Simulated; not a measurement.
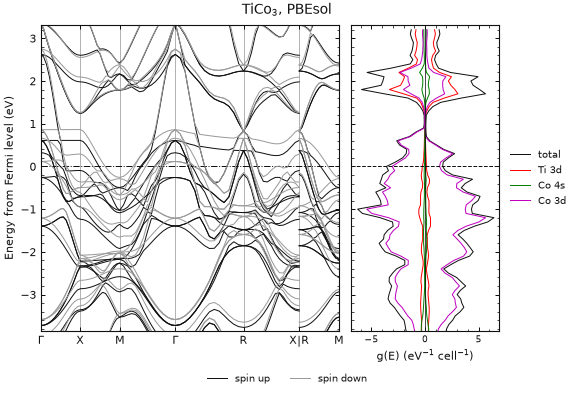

Band structure and density of states. Energies are counted from the Fermi level. The partial curves are projected on Löwdin-orthogonalised atomic shells. Spin-down states are drawn negative.

System: TiCo3, space group Pm-3m, 4 atoms in the cell.

```xyz
4
Lattice="3.5282 0.0000 0.0000 0.0000 3.5282 0.0000 0.0000 0.0000 3.5282" Properties=species:S:1:pos:R:3 pbc="T T T"
Ti    0.0000    0.0000    0.0000
Co    0.0000    1.7641    1.7641
Co    1.7641    0.0000    1.7641
Co    1.7641    1.7641    0.0000
```

DFT PBEsol, scalar-relativistic, plane waves, PAW, spin-polarised, 12×12×12 k mesh, 420 eV cutoff.

Is there a gap at the Fermi level?

A metal: 5 spin-up and 7 spin-down bands cross the Fermi level along this path.

On which lines of the path do bands cross the Fermi level?

Bands cross the Fermi level on every line of the path.

A run of the calculation behind this (4 atoms in its input, 2 SCF iterations) needed 66 s of wall time on one thread of Intel Xeon Platinum 8375C (Ice Lake), with a peak memory of 0.64 GiB. The host was shared, and the program was a development build.
